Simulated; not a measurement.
Run report: Sn32BO31, geometry relaxation (part 1 of 4)

System: Sn32BO31 (defect cell, 64 atoms in the cell).
Method: DFT PBE, scalar-relativistic, plane waves, PAW, spin-polarised.

The structure derives from an entry of the Crystallography Open Database.

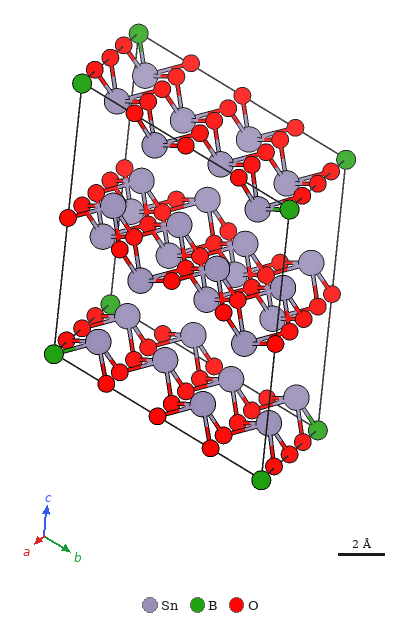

*The input geometry (ball-and-stick view of the cell of the calculation, seen slightly off an axis). An atom can appear more than once, as a periodic image.*

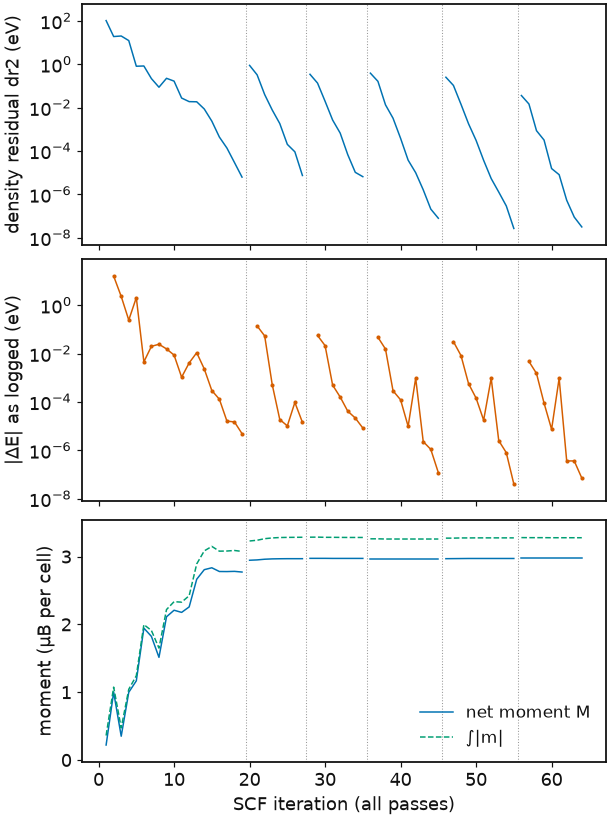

*Convergence of the self-consistent field: density residual dr2, size of the energy change and magnetic moment against the SCF iteration. The dotted lines part the SCF passes of the relaxation: geometry steps, rejected trials and re-solves on a re-selected basis.*

The 6 passes take 8 to 19 iterations each, 64 in all. The net moment goes from 0.2 to 3.0 μB per cell.

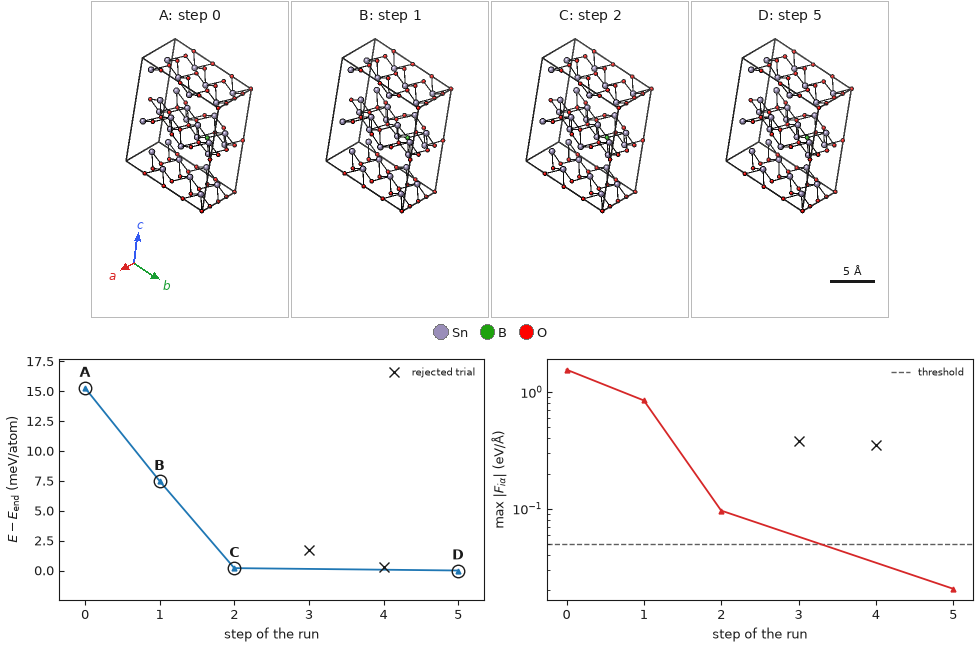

*Frames of the relaxation (ball-and-stick view of the cell of the calculation (origin shifted), seen slightly off an axis) above the curves, on which the letters mark them (the first geometry is step 0 here and step 1 in the log).*

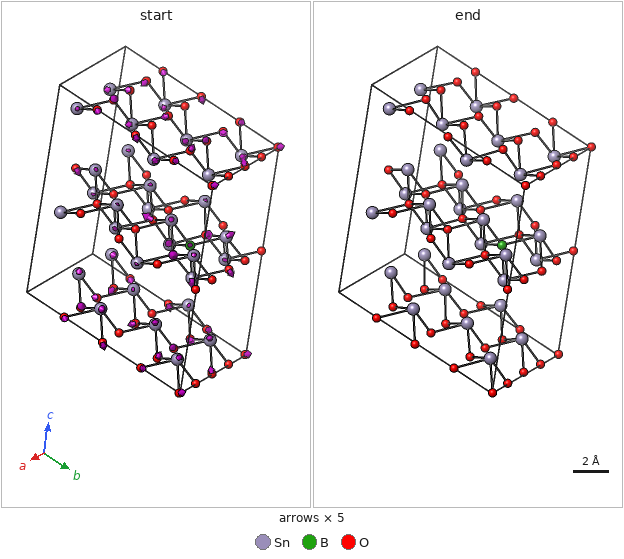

*Before (left) and after (right) the relaxation, at one scale (ball-and-stick view of the cell of the calculation (origin shifted), seen slightly off an axis). The pink arrows give the displacements, magnified 5 times.*

The atom that moves furthest is O54 (0.15 Å). By element the largest moves are O 0.15 Å, Sn 0.13 Å, B 0.04 Å. The cell doesn't change. Distances before and after: Sn28–O55 2.159 → 2.307 Å, Sn28–B33 2.174 → 2.311 Å, Sn15–O54 2.181 → 2.309 Å, Sn2–B33 2.201 → 2.312 Å. Among the angles that change: Sn4–O54–Sn30 103.3° → 109.8°, Sn2–O52–Sn13 121.4° → 115.7°, B33–Sn2–O40 119.4° → 114.3°. The energy falls by 15.3 meV per atom in 5 geometry steps. The largest force component goes from 1.6 to 0.021 eV/Å. The line search rejected the trial steps at points 3, 4 (counted from 0) and went back. (Atoms are counted from 1 in the order of the input.)

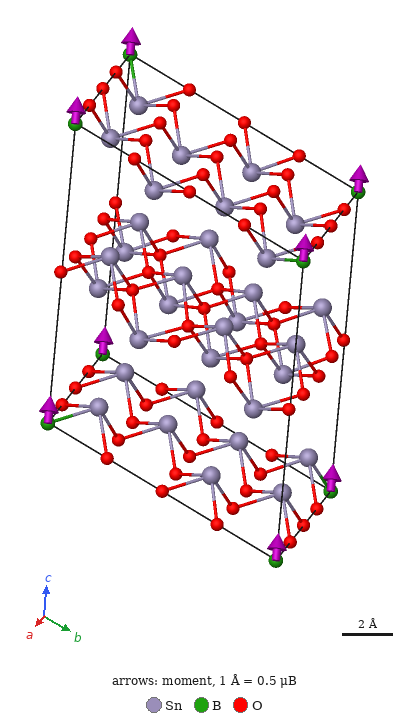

*Magnetic moments of the sites as pink arrows (ball-and-stick view of the cell of the calculation, seen slightly off an axis); small moments hardly show. The run is collinear, so the axis drawn is arbitrary.*

Site moments: B33 (0.57 μB); O49, O52, O54, O55 (0.07 μB). They are counted near the atoms and needn't add up to the moment of the cell. Atoms are counted from 1 in the order of the input.

The input that produced these results follows, with the program's output.

## Input file
```yaml
crystal:
  lattice:
    - [-7.5972, -7.5972, 0.0]
    - [7.5972, -7.5972, 0.0]
    - [0.0, 7.5972, 9.6816]
  atoms:
    - { symbol: Sn, position: [0.934225, 0.184225, 0.61845] }
    - { symbol: Sn, position: [0.9322472043, 0.1805361768, 0.1135169797], spin: 0.5 }
    - { symbol: Sn, position: [0.684225, 0.434225, 0.61845] }
    - { symbol: Sn, position: [0.934225, 0.684225, 0.11845] }
    - { symbol: Sn, position: [0.434225, 0.184225, 0.61845] }
    - { symbol: Sn, position: [0.684225, 0.434225, 0.11845] }
    - { symbol: Sn, position: [0.934225, 0.684225, 0.61845] }
    - { symbol: Sn, position: [0.434225, 0.184225, 0.11845] }
    - { symbol: Sn, position: [0.684225, 0.934225, 0.11845] }
    - { symbol: Sn, position: [0.184225, 0.434225, 0.61845] }
    - { symbol: Sn, position: [0.434225, 0.684225, 0.11845] }
    - { symbol: Sn, position: [0.684225, 0.934225, 0.61845] }
    - { symbol: Sn, position: [0.184225, 0.434225, 0.11845] }
    - { symbol: Sn, position: [0.434225, 0.684225, 0.61845] }
    - { symbol: Sn, position: [0.1857859306, 0.9310023627, 0.1196511292], spin: 0.5 }
    - { symbol: Sn, position: [0.184225, 0.934225, 0.61845] }
    - { symbol: Sn, position: [0.815775, 0.315775, 0.38155] }
    - { symbol: Sn, position: [0.565775, 0.065775, 0.38155] }
    - { symbol: Sn, position: [0.815775, 0.315775, 0.88155] }
    - { symbol: Sn, position: [0.565775, 0.065775, 0.88155] }
    - { symbol: Sn, position: [0.8145081289, 0.8129341641, 0.8763997691], spin: 0.5 }
    - { symbol: Sn, position: [0.315775, 0.315775, 0.38155] }
    - { symbol: Sn, position: [0.565775, 0.565775, 0.88155] }
    - { symbol: Sn, position: [0.815775, 0.815775, 0.38155] }
    - { symbol: Sn, position: [0.065775, 0.065775, 0.38155] }
    - { symbol: Sn, position: [0.315775, 0.315775, 0.88155] }
    - { symbol: Sn, position: [0.565775, 0.565775, 0.38155] }
    - { symbol: Sn, position: [0.0725588239, 0.0670308671, 0.8860257791], spin: 0.5 }
    - { symbol: Sn, position: [0.315775, 0.815775, 0.88155] }
    - { symbol: Sn, position: [0.065775, 0.565775, 0.88155] }
    - { symbol: Sn, position: [0.315775, 0.815775, 0.38155] }
    - { symbol: Sn, position: [0.065775, 0.565775, 0.38155] }
    - { symbol: B, position: [0.0015483816, 0.0009039424, -0.0026767762], spin: 0.5 }
    - { symbol: O, position: [0.0, 0.0, 0.5] }
    - { symbol: O, position: [0.0, 0.5, 0.5] }
    - { symbol: O, position: [0.5, 0.0, 0.0] }
    - { symbol: O, position: [0.75, 0.25, 0.5] }
    - { symbol: O, position: [0.0, 0.5, 0.0] }
    - { symbol: O, position: [0.5, 0.0, 0.5] }
    - { symbol: O, position: [0.75, 0.25, 0.0] }
    - { symbol: O, position: [0.5, 0.5, 0.5] }
    - { symbol: O, position: [0.75, 0.75, 0.0] }
    - { symbol: O, position: [0.25, 0.25, 0.5] }
    - { symbol: O, position: [0.5, 0.5, 0.0] }
    - { symbol: O, position: [0.75, 0.75, 0.5] }
    - { symbol: O, position: [0.25, 0.25, 0.0] }
    - { symbol: O, position: [0.25, 0.75, 0.0] }
    - { symbol: O, position: [0.25, 0.75, 0.5] }
    - { symbol: O, position: [0.750758653, -0.0064643034, -0.0012115356] }
    - { symbol: O, position: [0.0, 0.25, 0.5] }
    - { symbol: O, position: [0.75, 0.0, 0.5] }
    - { symbol: O, position: [0.0040066584, 0.253142719, 0.0056492983] }
    - { symbol: O, position: [0.75, 0.5, 0.5] }
    - { symbol: O, position: [-0.0010454152, 0.7552885118, 0.0003942763] }
    - { symbol: O, position: [0.2475622048, -0.0043930251, -0.0030933067] }
    - { symbol: O, position: [0.5, 0.25, 0.5] }
    - { symbol: O, position: [0.75, 0.5, 0.0] }
    - { symbol: O, position: [0.0, 0.75, 0.5] }
    - { symbol: O, position: [0.25, 0.0, 0.5] }
    - { symbol: O, position: [0.5, 0.25, 0.0] }
    - { symbol: O, position: [0.25, 0.5, 0.5] }
    - { symbol: O, position: [0.5, 0.75, 0.0] }
    - { symbol: O, position: [0.25, 0.5, 0.0] }
    - { symbol: O, position: [0.5, 0.75, 0.5] }
magnetization:
  spin_polarized: true
basis:
  ecutwfc: 420
  fft_grid_basis: typed
kpoints:
  mp_grid: { grid: [1, 1, 1] }
hamiltonian:
  xc: pbe
  pseudopotentials: { kind: paw }
scf:
  occupations: { method: gaussian, width: 0.05 }
output:
  forces: true
  stress: false
  eigenvalues: false
  bader: false
  write_density: false
  volumetric_format: npy
  populations: true
relax:
  adjacent_minimum: "off"
  max_steps: 30
  f_tol: 0.05
```

Command:
```bash
dft run input.yaml --threads 8 --pin off --max-ram 16384MiB --backend cpu --events-out ev --progress --plain --runs-dir out
```

## Output
```
settings of this run that can trade accuracy for cost: output.eigenvalues: false. Do not mix this run's numbers with those of runs without the same settings; the input reference describes each key
Engine: dft, aarch64-unknown-linux-gnu
Pseudopotentials: kind: paw
Pseudopotential: Sn, paw, valence charge 14, recommended cutoff 420 eV (normal), Sn.paw
Pseudopotential: B, paw, valence charge 3, recommended cutoff 420 eV (normal), B.paw
Pseudopotential: O, paw, valence charge 6, recommended cutoff 420 eV (normal), O.paw
Functional definition: PBE
  parameter kappa = 0.804
  parameter beta = 0.06672455060314922
  exchange = pbe_x(kappa = kappa, mu = beta*pi^2/3)
  correlation = pbe_c(beta = beta)
Crystal: 64 atoms, lattice volume = 1117.594 Å³
Basis set: ecut = 420 eV, 21881 PW (Γ), exchange–correlation on 144×144×180 points (8 copies of the dense FFT grid, shifted against one another)
Bands: 384, of which v1, the nominal top of the filled ones, is band 319 counted from 1 (318 counted from 0)
Symmetry: 1 space group operations
Space group: P1 (ITA 1), of the structure as read, at distance tolerance 1.0e-4 Å
Magnetic group: BNS 1.1 (UNI 1), of the structure as read, at distance tolerance 1.0e-4 Å
k-points: 1
Non-local potential: Sn, projectors of the file, l = 0: 2, l = 1: 2, l = 2: 2, l = 3: 2
Non-local potential: B, projectors of the file, l = 0: 2, l = 1: 2, l = 2: 1
Non-local potential: O, projectors of the file, l = 0: 2, l = 1: 2, l = 2: 1
PAW form: soft (Blöchl's): semilocal exchange-correlation on the pseudo side does not see the compensation charge
PAW one-centre angular grid: Sn, 590 points (default); XC on 64 Gauss nodes
PAW one-centre angular grid: B, 110 points (default); XC on 64 Gauss nodes
PAW one-centre angular grid: O, 110 points (default); XC on 64 Gauss nodes
Initial density: superposition of atomic densities (chi_scale 0.1, normalization cell, long waves kept (reshape's long-wave potential 0.45 eV rms))
Starting moments: Σ|m| = 2.5 μB on 5 of 64 sites
Initial wavefunctions: pseudopotential atomic-orbital guess
Functional: x = pbe(κ = 0.804, μ = 0.2195149727645171), c = pbe(β = 0.06672455060314922)
SCF iter   1: F=—  HF=-210536.290285 eV  |F-HF|=—  |Δ(HF+E_count)|=         —  Δρ=3.31e-2 (↑2.87e-2 ↓3.31e-2)  dr2=1.03e2  dr2_m=7.03e-1  M=0.221 μB ∫|m|=0.361 μB  β_m=0.30  ethr=3.10e-3  ⟨swp⟩=6.0  Hψ=2962  notcnv=0  defer=32
preconditioner: auto → Resta (q_TF=auto, 2.484 Å⁻¹)  ε∞=3.3  [insulator: Δε(μ)=0.991 eV  Ē_g=18.455 eV  σ=0.050 eV  W_gap=0.62  n_scr=290 (ndim 8)  ℏωp=28.0 eV  f_vac=0.000  D(μ)=36.67/eV (n_scr^D=286)  ε∞_Penn≈3.3]
spin=Collinear: Resta preconditioning applied to the charge; magnetization (m = ρ↑ − ρ↓) channel mixes plain (no charge-response kernel on spin).
SCF iter   2: F=—  HF=-210520.522784 eV  |F-HF|=—  |Δ(HF+E_count)|=    1.58e1  Δρ=1.82e-2 (↑1.65e-2 ↓1.82e-2)  dr2=1.89e1  dr2_m=3.36e-1  M=1.000 μB ∫|m|=1.075 μB  β_m=0.30  ethr=3.10e-3  ⟨swp⟩=3.0  Hψ=1150  notcnv=0  defer=122
preconditioner: auto → Kerker (q_TF=auto, 2.484 Å⁻¹)  [metal: Δε(μ)=0.044 eV  Ē_g=18.401 eV  σ=0.050 eV  W_gap=0.46  n_scr=290 (ndim 8)  ℏωp=28.0 eV  f_vac=0.000  D(μ)=18.65/eV (n_scr^D=96)]
spin=Collinear: Kerker preconditioning applied to the charge; magnetization (m = ρ↑ − ρ↓) channel mixes plain (no charge-response kernel on spin).
SCF iter   3: F=—  HF=-210518.235760 eV  |F-HF|=—  |Δ(HF+E_count)|=    2.29e0  Δρ=1.31e-2 (↑1.31e-2 ↓1.23e-2)  dr2=2.00e1  dr2_m=1.78e-1  M=0.351 μB ∫|m|=0.474 μB  β_m=0.30  ethr=2.97e-3  ⟨swp⟩=2.0  Hψ=892  notcnv=0  defer=122
SCF iter   4: F=—  HF=-210518.476948 eV  |F-HF|=—  |Δ(HF+E_count)|=   2.41e-1  Δρ=1.09e-2 (↑1.09e-2 ↓1.09e-2)  dr2=1.23e1  dr2_m=8.79e-2  M=0.999 μB ∫|m|=1.043 μB  β_m=0.30  ethr=2.97e-3  ⟨swp⟩=3.0  Hψ=909  notcnv=0  defer=119
SCF iter   5: F=—  HF=-210516.432458 eV  |F-HF|=—  |Δ(HF+E_count)|=    2.04e0  Δρ=5.34e-3 (↑5.34e-3 ↓3.98e-3)  dr2=8.07e-1  dr2_m=5.83e-2  M=1.168 μB ∫|m|=1.243 μB  β_m=0.30  ethr=1.94e-3  ⟨swp⟩=3.0  Hψ=1531  notcnv=0  defer=122
SCF iter   6: F=—  HF=-210516.436974 eV  |F-HF|=—  |Δ(HF+E_count)|=   4.52e-3  Δρ=4.30e-3 (↑2.97e-3 ↓4.30e-3)  dr2=8.29e-1  dr2_m=8.67e-2  M=1.945 μB ∫|m|=1.997 μB  β_m=0.30  ethr=1.27e-4  ⟨swp⟩=4.5  Hψ=1198  notcnv=0  defer=108
SCF iter   7: F=—  HF=-210516.456728 eV  |F-HF|=—  |Δ(HF+E_count)|=   1.98e-2  Δρ=2.38e-3 (↑2.17e-3 ↓2.38e-3)  dr2=2.17e-1  dr2_m=3.52e-2  M=1.823 μB ∫|m|=1.910 μB  β_m=0.30  ethr=1.27e-4  ⟨swp⟩=2.0  Hψ=688  notcnv=0  defer=108
SCF iter   8: F=—  HF=-210516.480834 eV  |F-HF|=—  |Δ(HF+E_count)|=   2.41e-2  Δρ=1.52e-3 (↑1.52e-3 ↓1.25e-3)  dr2=8.68e-2  dr2_m=1.01e-2  M=1.514 μB ∫|m|=1.650 μB  β_m=0.30  ethr=3.41e-5  ⟨swp⟩=2.0  Hψ=893  notcnv=0  defer=108
SCF iter   9: F=—  HF=-210516.496308 eV  |F-HF|=—  |Δ(HF+E_count)|=   1.55e-2  Δρ=2.60e-3 (↑9.82e-4 ↓2.60e-3)  dr2=2.24e-1  dr2_m=2.58e-2  M=2.112 μB ∫|m|=2.219 μB  β_m=0.30  ethr=1.36e-5  ⟨swp⟩=2.5  Hψ=1043  notcnv=0  defer=108
SCF iter  10: F=—  HF=-210516.504915 eV  |F-HF|=—  |Δ(HF+E_count)|=   8.61e-3  Δρ=2.10e-3 (↑7.51e-4 ↓2.10e-3)  dr2=1.66e-1  dr2_m=1.62e-2  M=2.209 μB ∫|m|=2.335 μB  β_m=0.30  ethr=1.36e-5  ⟨swp⟩=2.0  Hψ=914  notcnv=0  defer=108
SCF iter  11: F=—  HF=-210516.505967 eV  |F-HF|=—  |Δ(HF+E_count)|=   1.05e-3  Δρ=1.06e-3 (↑5.54e-4 ↓1.06e-3)  dr2=2.75e-2  dr2_m=5.91e-3  M=2.177 μB ∫|m|=2.328 μB  β_m=0.30  ethr=1.36e-5  ⟨swp⟩=2.0  Hψ=805  notcnv=0  defer=108
Mixer restart at iter 11: flushing history
spin-set hold released at iteration 11 (site moments contracting): the magnetisation degrees of freedom join the quasi-Newton model from the next iteration; the mixer history was flushed
SCF iter  12: F=—  HF=-210516.510056 eV  |F-HF|=—  |Δ(HF+E_count)|=   4.09e-3  Δρ=8.19e-4 (↑4.99e-4 ↓8.19e-4)  dr2=1.88e-2  dr2_m=3.93e-3  M=2.258 μB ∫|m|=2.423 μB  β_m=0.62  ethr=4.32e-6  ⟨swp⟩=3.0  Hψ=915  notcnv=0  defer=108
SCF iter  13: F=—  HF=-210516.520817 eV  |F-HF|=—  |Δ(HF+E_count)|=   1.08e-2  Δρ=5.12e-4 (↑3.14e-4 ↓5.12e-4)  dr2=1.85e-2  dr2_m=1.01e-3  M=2.666 μB ∫|m|=2.892 μB  β_m=0.74  ethr=2.95e-6  ⟨swp⟩=2.5  Hψ=1187  notcnv=0  defer=108
SCF iter  14: F=—  HF=-210516.523117 eV  |F-HF|=—  |Δ(HF+E_count)|=   2.30e-3  Δρ=2.24e-4 (↑2.01e-4 ↓2.24e-4)  dr2=8.60e-3  dr2_m=1.78e-4  M=2.807 μB ∫|m|=3.084 μB  β_m=0.87  ethr=2.91e-6  ⟨swp⟩=2.0  Hψ=1038  notcnv=0  defer=109
SCF iter  15: F=—  HF=-210516.522821 eV  |F-HF|=—  |Δ(HF+E_count)|=   2.95e-4  Δρ=1.67e-4 (↑1.64e-4 ↓1.67e-4)  dr2=2.37e-3  dr2_m=1.29e-5  M=2.835 μB ∫|m|=3.150 μB  β_m=0.77  ethr=1.35e-6  ⟨swp⟩=2.0  Hψ=1039  notcnv=0  defer=109
SCF iter  16: F=—  HF=-210516.522692 eV  |F-HF|=—  |Δ(HF+E_count)|=   1.29e-4  Δρ=7.19e-5 (↑5.58e-5 ↓7.19e-5)  dr2=4.37e-4  dr2_m=1.16e-5  M=2.780 μB ∫|m|=3.080 μB  β_m=0.77  ethr=3.72e-7  ⟨swp⟩=2.0  Hψ=932  notcnv=0  defer=109
SCF iter  17: F=—  HF=-210516.522676 eV  |F-HF|=—  |Δ(HF+E_count)|=   1.61e-5  Δρ=3.85e-5 (↑3.85e-5 ↓3.50e-5)  dr2=1.36e-4  dr2_m=2.50e-6  M=2.779 μB ∫|m|=3.082 μB  β_m=0.78  ethr=6.87e-8  ⟨swp⟩=2.0  Hψ=946  notcnv=0  defer=109
SCF iter  18: F=—  HF=-210516.522661 eV  |F-HF|=—  |Δ(HF+E_count)|=   1.48e-5  Δρ=2.25e-5 (↑1.98e-5 ↓2.25e-5)  dr2=2.92e-5  dr2_m=1.68e-6  M=2.782 μB ∫|m|=3.090 μB  β_m=0.79  ethr=9.81e-9  ⟨swp⟩=2.0  Hψ=2123  notcnv=0
SCF iter  19: F=-210516.522663 eV  HF=-210516.522666 eV  |F-HF|=3.48e-6  |Δ(HF+E_count)|=   4.88e-6  Δρ=7.33e-6 (↑7.02e-6 ↓7.33e-6)  dr2=6.19e-6  dr2_m=8.50e-8  M=2.772 μB ∫|m|=3.076 μB  ethr=4.58e-9  ⟨swp⟩=4.0  Hψ=1827  notcnv=0
SCF 1 converged in 19 iterations: F = -210516.522663 eV  dr2 = 6.19e-6
  greatest PAW one-centre occupation: 0.994 electrons in one spin orbital (limit 2), on the Sn atom at site 12 (counted from 0), in its partial waves of l = 2
relax step   1: F+E_penalty+E_count = -210516.52266277 eV  Δ(F+E_penalty+E_count) = +0.000e0 eV  max|allowed force component| = 1.556e0 eV/Å  Δτ_max = 0.0000 Å  (19 SCF iters, dr2 threshold 6.25e-5 eV, accepted)
Initial density: handed on by an earlier stage of this run
Starting moments: Σ|m| = 2.5 μB on 5 of 64 sites; this step starts from the density that it was given
Initial wavefunctions: those handed on with the density
iter 1 solved again at ethr=1.38e-4 eV; its pass at ethr=3.10e-3 eV (dr2=8.82e-1 eV) is discarded
```

The run behind this (64 atoms in its input) needed 93 s on 8 threads of Arm Neoverse V1, with a peak memory of 2.5 GiB. The host was shared with other jobs. The program was a development build.
